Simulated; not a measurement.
Pt3Se2S4

```
CELL_PARAMETERS angstrom
5.44517 -3.14377 0.00471
-5.44691 -9.43433 0.00000
-0.00418 0.00241 -6.45631
ATOMIC_POSITIONS crystal
Pt 0.50000 0.00000 0.00000
Pt 0.00000 0.50000 0.00000
Pt 0.50000 0.32955 0.00000
Pt 0.00000 0.82955 0.00000
Pt 0.00000 0.17045 0.00000
Pt 0.50000 0.67045 0.00000
S 0.16892 0.33522 0.18647
S 0.66892 0.83522 0.18647
S 0.66892 0.16478 0.18647
S 0.16892 0.66478 0.18647
Se 0.16307 0.00000 0.21038
Se 0.66307 0.50000 0.21038
S 0.83108 0.33522 0.81353
S 0.33108 0.83522 0.81353
S 0.33108 0.16478 0.81353
S 0.83108 0.66478 0.81353
Se 0.83693 0.00000 0.78962
Se 0.33693 0.50000 0.78962
```

Space group C2/m; a cell that goes back to a database of computed crystals (as listed there, or changed since), not necessarily the ambient phase.

Computed with DFT PBE, scalar-relativistic, plane waves, PAW.

**What will maps of the valence pseudo-density and electron localisation function show?**

Pt–S (2.41 Å): ρ is about 0.65 e/Å³ halfway; the ELF peaks at about 0.90 in the valence shell of S, 0.8 Å from its nucleus, and is about 0.45 at the midpoint.
Pt–Se (2.52 Å): ρ is about 0.58 e/Å³ halfway; the ELF is about 0.50 at the midpoint.

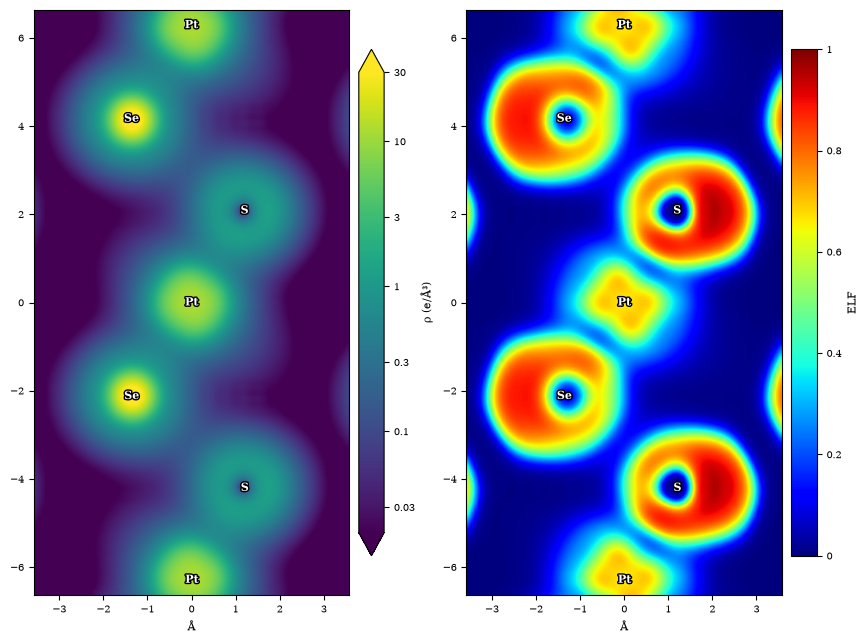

Computed valence pseudo-density and electron localisation function on the (11̄0) plane of the conventional cell, in this order. 

Time and hardware: the PBE cell relaxation behind this (9 atoms in its input) took 80 s of wall time on 2 threads of Intel Xeon Platinum 8488C (Sapphire Rapids), with a peak memory of 0.94 GiB. Launch command: `dft run input.yaml --threads 2 --pin off --max-ram 5120MiB --backend cpu --events-out ev --progress --plain --runs-dir out`. The host was shared, and the program was a development build.
